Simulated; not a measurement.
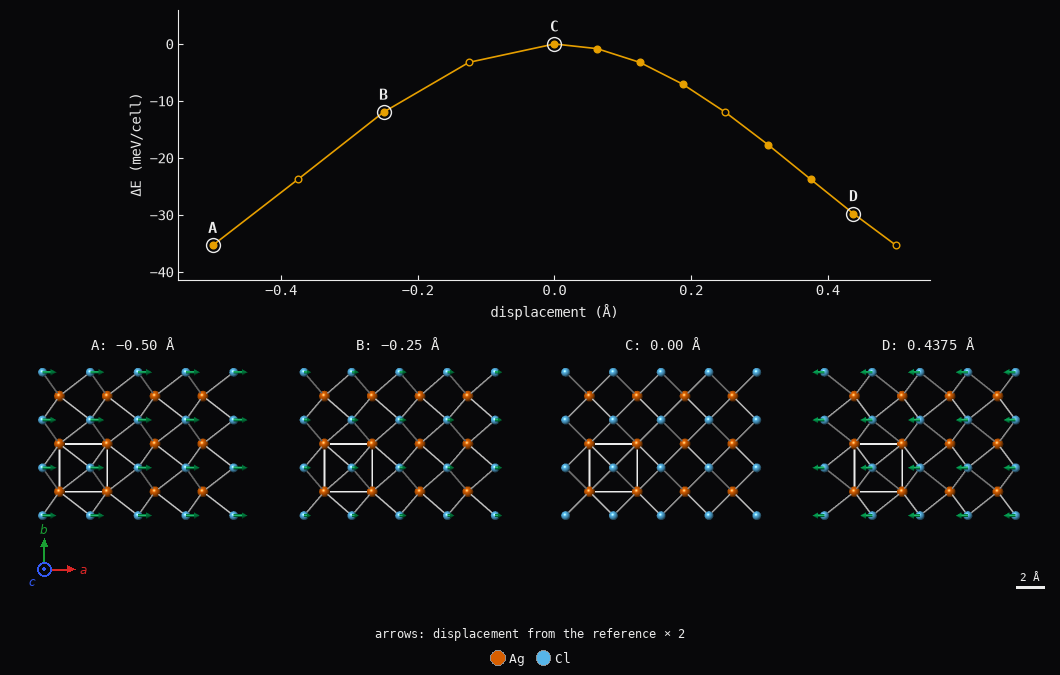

A scan of a crystal of AgCl (Pm-3m): the whole Cl sublattice is shifted rigidly, towards the nearest copy of atom 2 (Cl) at 3.434 Å, all else fixed. The lettered frames are marked on the plot. Hollow markers are points alike by symmetry, not computed again. The picture is a ball-and-stick view of the cell of the calculation, repeated 3 × 2 × 3 with one cell outlined, seen along the c axis. Green arrows: displacements from the reference.

Theory: DFT LDA, scalar-relativistic, plane waves, PAW. (plane-wave cutoff 420 eV; k-point mesh 10 × 10 × 10; occupations gaussian; smearing width 0.03 eV; no spin polarisation). Energies (free energies at the smearing named) are counted from the cell as listed in its source, which wasn't relaxed.

Read off the main features of the energy profile.

Answer. Of the computed points the lowest is at the displacement −0.50 Å and 0.50 Å (by symmetry), −35.3 meV/cell. A local maximum lies at 0.00 Å (0.0 meV/cell). The energy is still falling at the end of the range, so the minimum along this coordinate lies there or beyond. The end points stand at −35.3 meV/cell (−0.50 Å) and −35.3 meV/cell (0.50 Å). The reference isn't the lowest point: the distortion gains at least 35.3 meV/cell. The distortion takes the space group from Pm-3m to P4mm.

Time and hardware: 9 of the runs behind this (LDA single point; inputs of 2 atoms) took 1.2 to 4.1 s of wall time each (median 3.8 s), on one thread (processor not recorded). Launch command: `dft run input.yaml --threads 1 --pin off --max-ram 1228MiB --backend cpu --events-out ev --progress --plain --runs-dir out`. The program was a development build.
